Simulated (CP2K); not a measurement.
## Energy of InGaP2 along an even scaling of the cell

System: InGaP2 (4 atoms in the cell).
Method: Kohn-Sham DFT of a periodic cell, PBE, GTH-PBE with UZH-TZVP basis, no spin polarisation (CP2K 2026.2).

The 6 runs differ only in the geometry, by an even scaling of the cell at fixed fractional positions. The structure derives from a Materials Project entry.

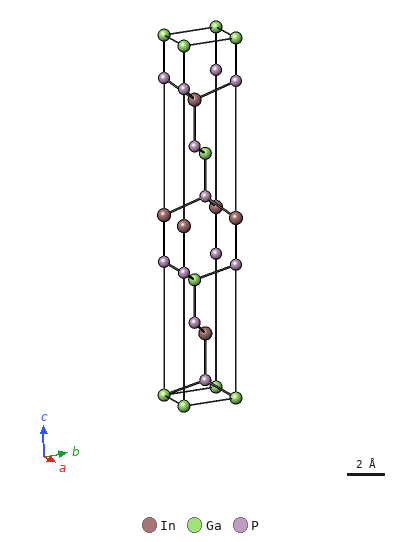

Figure 1. The structure of run 4 (ball-and-stick view of the cell 3 times as large as that of the calculation, set on its symmetry axes, seen slightly off an axis). An atom can appear more than once, as a periodic image.

## Input of run 4
```
&GLOBAL
  PROJECT ingap2_eos
  RUN_TYPE ENERGY_FORCE
  PRINT_LEVEL LOW
&END GLOBAL
&FORCE_EVAL
  METHOD QS
  STRESS_TENSOR ANALYTICAL
  &DFT
    BASIS_SET_FILE_NAME BASIS_MOLOPT_UZH
    POTENTIAL_FILE_NAME POTENTIAL_UZH
    WFN_RESTART_FILE_NAME previous-RESTART.kp
    &MGRID
      CUTOFF 450
      REL_CUTOFF 60
      NGRIDS 4
    &END MGRID
    &QS
      METHOD GPW
      EPS_DEFAULT 1.0E-10
    &END QS
    &KPOINTS
      SCHEME MONKHORST-PACK 8 8 8
      GAMMA_CENTERED T
      SYMMETRY T
      SYMMETRY_BACKEND SPGLIB
    &END KPOINTS
    &SCF
      SCF_GUESS RESTART
      EPS_SCF 1.0E-6
      MAX_SCF 100
      ADDED_MOS 14
      CHOLESKY OFF
      EPS_EIGVAL 1.0E-7
      &DIAGONALIZATION ON
        ALGORITHM STANDARD
      &END DIAGONALIZATION
      &MIXING ON
        METHOD BROYDEN_MIXING
        ALPHA 0.4
        BETA 1.5
        NBUFFER 8
      &END MIXING
      &SMEAR ON
        METHOD FERMI_DIRAC
        ELECTRONIC_TEMPERATURE 580.23
      &END SMEAR
    &END SCF
    &XC
      &XC_FUNCTIONAL PBE
      &END XC_FUNCTIONAL
    &END XC
    &PRINT
      &KPOINTS ON
      &END KPOINTS
      &MULLIKEN ON
      &END MULLIKEN
      &MO ON
        ENERGIES T
        OCCUPATION_NUMBERS T
        &EACH
          QS_SCF 0
        &END EACH
        ADD_LAST NUMERIC
      &END MO
    &END PRINT
  &END DFT
  &SUBSYS
    &CELL
      ABC 4.0815969189 4.0815969189 7.0818478899
      ALPHA_BETA_GAMMA 89.9999999995 106.7486171259 120.0000000004
      PERIODIC XYZ
    &END CELL
    &COORD
      SCALED
      In  0.9995060000 0.4997530000 0.4992590000
      Ga  0.9995620000 0.9997810000 0.9993430000
      P   0.7400840000 0.3700420000 0.1101260000
      P   0.7608500000 0.8804250000 0.6412750000
    &END COORD
    &KIND In
      BASIS_SET TZVP-MOLOPT-PBE-GTH-q13
      POTENTIAL GTH-PBE-q13
    &END KIND
    &KIND Ga
      BASIS_SET TZVP-MOLOPT-PBE-GTH-q13
      POTENTIAL GTH-PBE-q13
    &END KIND
    &KIND P
      BASIS_SET TZVP-MOLOPT-PBE-GTH-q5
      POTENTIAL GTH-PBE-q5
    &END KIND
    &PRINT
      &ATOMIC_COORDINATES ON
      &END ATOMIC_COORDINATES
      &CELL ON
      &END CELL
      &SYMMETRY ON
      &END SYMMETRY
    &END PRINT
  &END SUBSYS
  &PRINT
    &FORCES ON
    &END FORCES
    &STRESS_TENSOR ON
    &END STRESS_TENSOR
  &END PRINT
&END FORCE_EVAL
```

Command:
```bash
OMP_NUM_THREADS=1 mpirun -n 3 cp2k.psmp -i ingap2_eos.inp -o ingap2_eos.out
```

Lattice vectors (Å) and fractional positions of run 4:
```
   4.081597    0.000000    0.000000
  -2.040798    3.534767    0.000000
  -2.040798   -1.178256    6.678280
In  0.999506  0.499753  0.499259
Ga  0.999562  0.999781  0.999343
P   0.740084  0.370042  0.110126
P   0.760850  0.880425  0.641275
```

Run 3 has the same physical settings and fractional positions; its lattice vectors (Å) are:
```
   4.027530    0.000000    0.000000
  -2.013765    3.487943    0.000000
  -2.013765   -1.162648    6.589816
```

## Results, with one run withheld

```tsv
run	volume per atom (Å³)	free energy per atom, from the lowest run given (meV)	pressure (GPa)	gap on the mesh (eV)
1	22.198	24.71	5.48	0.86
2	22.671	11.27	3.67	0.74
3	23.143	?	?	?
4	24.088	0.00	−0.70	0.42
5	24.560	3.79	−1.85	0.31
6	25.032	10.77	−2.87	0.21
```

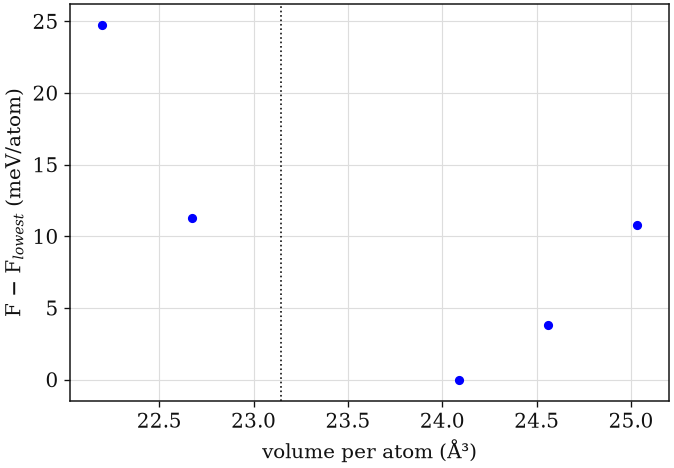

Figure 2. Free energy per atom of the runs given; the dotted line marks run 3.

Fit the runs given and predict run 3.

A cubic polynomial in V^(−2/3) (the Birch–Murnaghan form), fitted to the 5 runs given, misses them by at most 0.05 meV per atom. With x = V^(−2/3) − 0.12131 Å⁻², it reads F = −0.59224 + 656.26 x + 7.4666e+05 x² + 5.8541e+06 x³ (meV per atom). At run 3 it gives 3.13 meV per atom, and the run itself gives 2.86. The slope of the fit gives a pressure −dF/dV of 1.96 GPa there, and the run prints 2.06 GPa. The two needn't agree exactly: the fit is approximate, and the printed stress is taken on a finite basis. The fit has its minimum at 23.798 Å³ per atom, where V d²F/dV² gives 64.6 GPa. Cell shape and fractional positions are held, so this is the stiffness under even scaling; the relaxed bulk modulus wasn't computed. The gap on the mesh goes, without turning, from 0.86 eV in run 1 to 0.21 eV in run 6; run 3 has 0.63 eV. These are gaps of this functional on this mesh, which can miss the band edges; they aren't the measured gap.

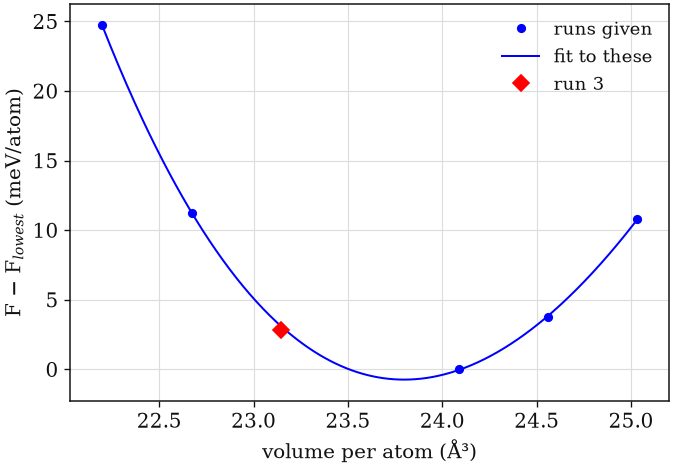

Figure 3. The fit and the withheld run.

## Some lines of the output (run 3)
```
[...]
                        Smear method:                                FERMI_DIRAC
  Step     Update method      Time    Convergence         Total energy    Change
  Fermi energy:                                                 0.18319047506779
  Total energy:                                              -144.13926283550151
  Total energy (extrapolated to T->0):                       -144.13926263581649
 MO| E(Fermi):            0.183190 a.u.          4.984866 eV
 MO| Band gap:            0.156888 a.u.          4.269140 eV
 MO| Band gap:            0.170829 a.u.          4.648491 eV
 MO| Band gap:            0.198121 a.u.          5.391145 eV
 MO| Band gap:            0.152738 a.u.          4.156224 eV
 MO| Band gap:            0.146660 a.u.          3.990835 eV
 MO| Band gap:            0.160657 a.u.          4.371697 eV
 MO| Band gap:            0.161231 a.u.          4.387313 eV
 MO| Band gap:            0.172941 a.u.          4.705973 eV
```

Cost: 6 timed runs behind this (PBE single point; inputs of 4 atoms) needed 40 to 43 s of wall time each (median 41 s), on 3 MPI ranks of Intel Xeon 6975P-C (Granite Rapids). The hosts were shared with other jobs.
